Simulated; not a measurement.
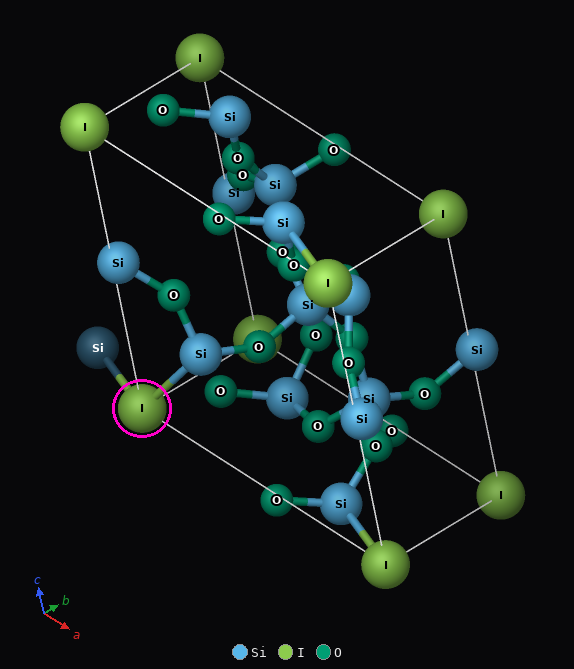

Ball-and-stick representation of a periodic structure, projected slightly off an axis. The lines enclose the cell (the run's own, in a reduced setting); boundary atoms appear with their images. The neighbours of the ringed atom that lie outside the box are added in fainter colours.

The composition is Si8IO15.

**Describe the environment of the O atoms.**

Two Si in a bent arrangement.

**Name the atom inside the ring and give its neighbours.**

It is the only iodine atom in the cell, bonded to two Si in a bent arrangement.

**In how many dimensions do the bonds extend?**

The bonds build a three-dimensional framework.

The cell started as a structure listed in the Materials Project, repeated into a supercell with a point defect put in. The atoms were relaxed in a fixed cell with the program, DFT, PBE, plane-wave PAW, scalar-relativistic.

At this level of theory the cell isn't at rest (compressed, at 5 GPa), so its distances can differ from those at equilibrium, the more so the softer the solid.

The run behind this (24 atoms in its input) took 7.8 min of wall time on one thread of Intel Xeon Platinum 8175M (Skylake/Cascade Lake). Command: `dft run input.yaml --threads 1 --pin off --max-ram 3072MiB --backend cpu --events-out ev --progress --plain --runs-dir out`. The host was shared, and the program was a development build.
